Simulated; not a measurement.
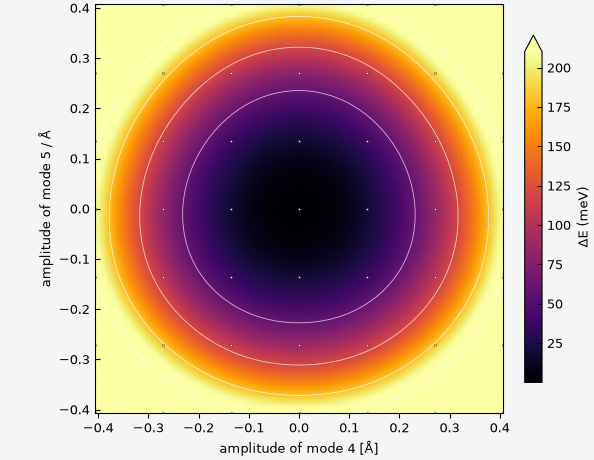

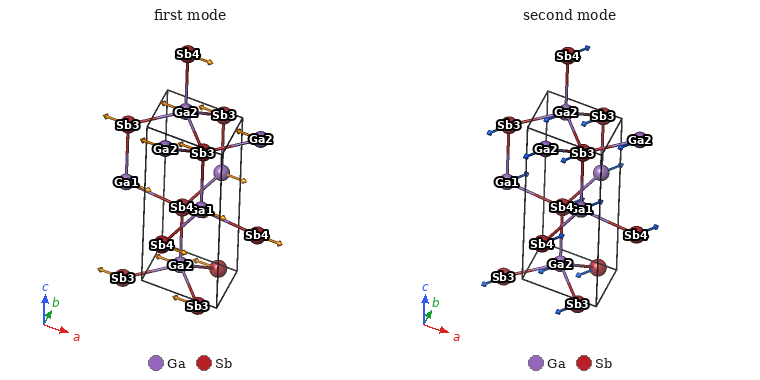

Energy landscape of GaSb (P6_3mc, No. 186; 4 atoms in the cell). The energy is mapped over two normal modes frozen in (zone-centre modes of the 4-atom cell of this scan). First axis: amplitude of mode 4 (36 cm⁻¹), largest displacement. Second axis: amplitude of mode 5 (36 cm⁻¹), largest displacement. Nothing is relaxed (the cell and all other modes fixed). The scan uses a 7 × 7 grid; 28 points were computed and 21 follow by symmetry. Points are written as (first, second). All energies are given in meV per cell relative to the lowest grid point. 39 points of the grid have a gap on the k-mesh. Level of theory: DFT LDA, scalar-relativistic, plane waves, PAW. Settings: cutoff 420 eV, k-mesh 9×9×6 in the order of the run's cell vectors, gaussian smearing 0.03 eV, no spin polarisation.

In the figure: a smooth colour map with a few white contour lines, dots at the grid points, one colour for all values above the top of the scale. Between grid points the surface is interpolated. The second picture is the structure at the lowest point

**Describe this landscape.**

The lowest grid point is at (0.000 Å, 0.000 Å). No other kind of well shows on this grid. The highest grid point, (−0.407 Å, 0.407 Å), lies 480 meV above the lowest.

The values on the grid:

```
second ↓, first →  −0.407  −0.271  −0.136  0.000  0.136  0.271  0.407
            0.407     480     331     239    209    239    331    480
            0.271     340     193     109     82    109    193    340
            0.136     251     114      40     18     40    114    251
            0.000     216      85      19      0     19     85    216
           −0.136     238     106      38     19     38    106    238
           −0.271     321     184     110     88    110    184    321
           −0.407     464     328     249    224    249    328    464
```

Time for the 28 points that were run: 22 min on 2 threads of Arm Neoverse N1 (shared host).

PAW datasets: the set soft_1.
